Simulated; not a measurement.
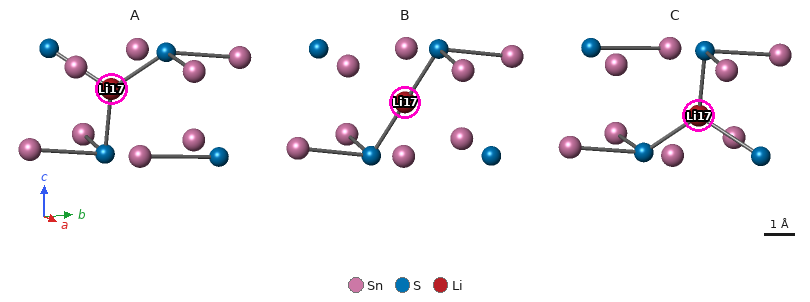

3 geometries from a converged minimum-energy path of a defect cell of composition LiSn₈S₈ (17 atoms in the cell), shuffled. A ball-and-stick model of the atoms within 4.1 Å of the middle of the path, seen slightly off an axis. The moving atom is ringed, with any periodic copies. Bonds to atoms that aren't drawn are left out.

Computed with DFT PBE, scalar-relativistic, plane waves, PAW. Set-up: plane-wave cutoff 420 eV; k-point mesh 3 × 3 × 2; Gaussian smearing 0.02 eV; 5 movable images; climbing image.

**Which frame is the top of the path?**

B. In order along the path, whose images run from 0 to 6: C (image 1, +0.027 eV), B (image 3, +0.126 eV), A (image 5, +0.027 eV). The Li atom travels furthest, 2.25 Å from end to end, along [−3 −3 1], on a path that bends up to 0.12 Å away from the straight line. At the highest image its nearest neighbour (S) is 2.27 Å away, against 2.32 Å at the start, and the surrounding atoms stand up to 0.25 Å off the mean of their end positions.

Limits of the set-up: the cell has an odd number of electrons but was run without spin polarisation; the periodic images lie only 6.0 Å apart, so the values are limited by the cell's size.

A run of the PBE path search behind this (17 atoms in its input) needed 7.8 min of wall time on 4 threads of Intel Xeon Platinum 8488C (Sapphire Rapids), with a peak memory of 2.7 GiB. The command was `dft run input.yaml --threads 4 --pin off --max-ram 8192MiB --backend cpu --events-out ev --progress --plain --runs-dir out`. The host was shared, so the time is rough. The program was a development build.
